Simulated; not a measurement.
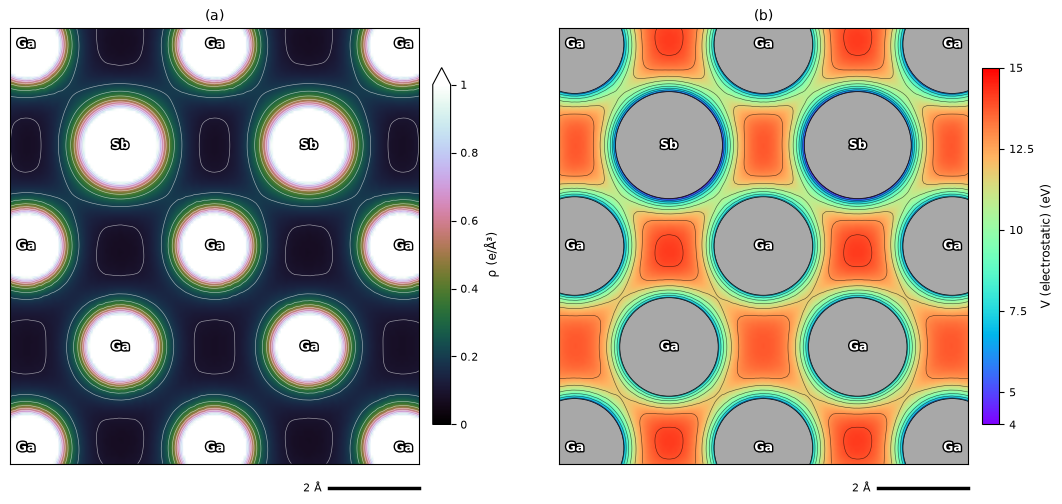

Figure 1: Ga3Sb. (a) valence charge density (pseudo); (b) electrostatic potential energy of an electron on the (010) plane of the conventional cell. Grey discs cover the atomic cores in the potential map.

Space group I4/mmm; a cell that goes back to a database of computed crystals (as listed there, or changed since), not necessarily the ambient phase.

The calculation used DFT PBEsol+D3(BJ), scalar-relativistic, plane waves, PAW.

Core electrons are frozen (PAW), and the valence fields are smoothed inside the atomic spheres.

Input

```
crystal:
  lattice:
    - [-2.158799, 2.158799, 4.760484]
    - [2.158799, -2.158799, 4.760484]
    - [2.158799, 2.158799, -4.760484]
  atoms:
    - { symbol: Ga, position: [0.75, 0.25, 0.5] }
    - { symbol: Ga, position: [0.25, 0.75, 0.5] }
    - { symbol: Ga, position: [0.5, 0.5, 0.0] }
    - { symbol: Sb, position: [0.0, 0.0, 0.0] }
basis:
  ecutwfc: 420
kpoints:
  mp_grid: { grid: [14, 14, 14] }
hamiltonian:
  xc: pbesol
  dispersion: d3bj
scf:
  occupations: { method: gaussian, width: 0.1 }
output:
  forces: true
  stress: true
  eigenvalues: true
  write_density: true
  write_potential: true
  elf: true
  volumetric_format: npy
relax:
  adjacent_minimum: "off"
  f_tol: 0.005
  max_steps: 80
  cell: { stress_tol: 0.05 }
```

Command:

```sh
dft run input.yaml --threads 1 --pin off --max-ram 2560MiB --backend cpu --events-out ev --progress --plain --runs-dir out
```

Below, planes, directions and counts refer to the conventional cell (a = 4.19 Å, b = 4.19 Å, c = 8.95 Å, α = 90.00°, β = 90.00°, γ = 90.00°).

The fields are those of the run's last geometry, not of the input's.

Q: Describe what can be read from this map.

A:
- The plane passes through Ga and Sb nuclei.
- Ga–Sb (3.06 Å): ρ at the midpoint is about 0.2 e/Å³.
- Between the atoms the lowest density in this plane is 0.07 e/Å³.
- Outside the cores the potential energy rises away from the atoms and is highest about 2.1 Å from the nearest atoms; its zero is arbitrary.

Q: Does the calculation give a band gap?

A: It is gapless in this calculation (a metal or semimetal).

The PBEsol+D3(BJ) cell relaxation behind this (4 atoms in its input) took 3 min (wall time) on one thread of Intel Xeon 6975P-C (Granite Rapids), with a peak memory of 0.84 GiB. The host was shared, so the time is rough. The program was a development build.
